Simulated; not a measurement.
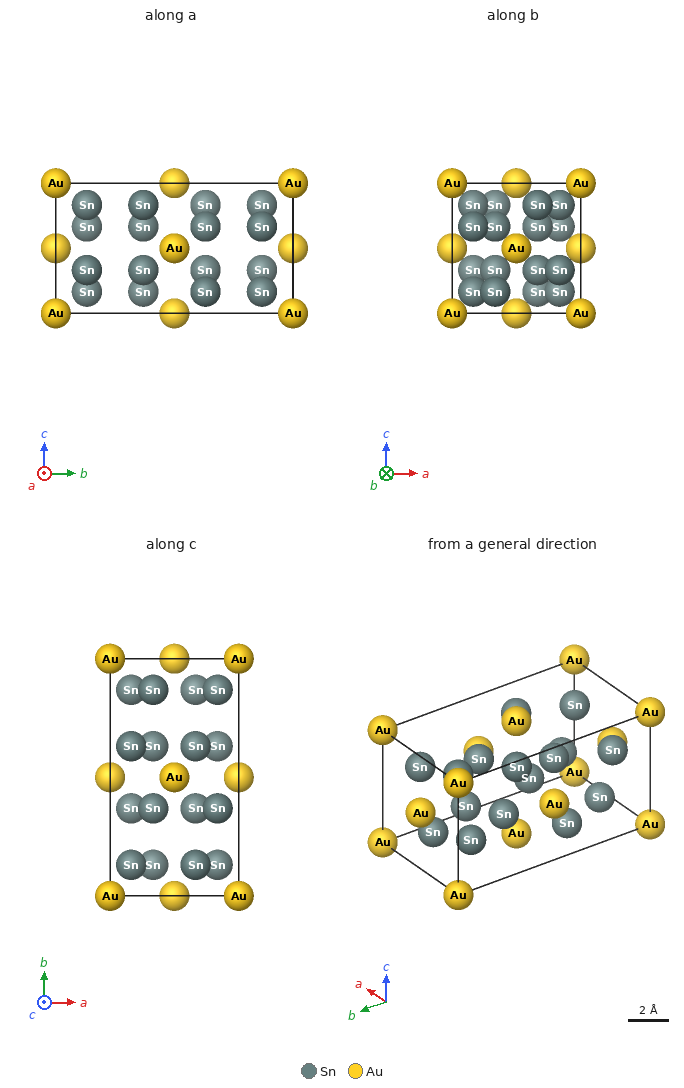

This spheres-only model is shown along the a axis, along the b axis, along the c axis and from a general direction. The lines enclose the conventional unit cell; boundary atoms appear with their images.

Cell constants: a = 6.494 Å, b = 11.966 Å, c = 6.567 Å, α = 90.00°, β = 90.00°, γ = 90.00°.

**What ratio of elements does the structure have?**

Sn4Au. The cell holds 16 Sn, 4 Au, counting shared atoms by their share.

**Which of the Bravais lattices applies?**

Base-centred orthorhombic.

**Give the space group.**

Ccce (No. 68), with Sn on 16i and Au on 4a.

The structure was taken from a structure listed in the Materials Project. Earlier steps of the study may have refined or changed the cell and positions. An electronic-structure calculation with the program was run on it.

Run time: the PBE single point behind this (10 atoms in its input) needed 13 s (wall time) on one thread of Intel Xeon 6975P-C (Granite Rapids), with a peak memory of 0.75 GiB. The host was shared, and the program was a development build.
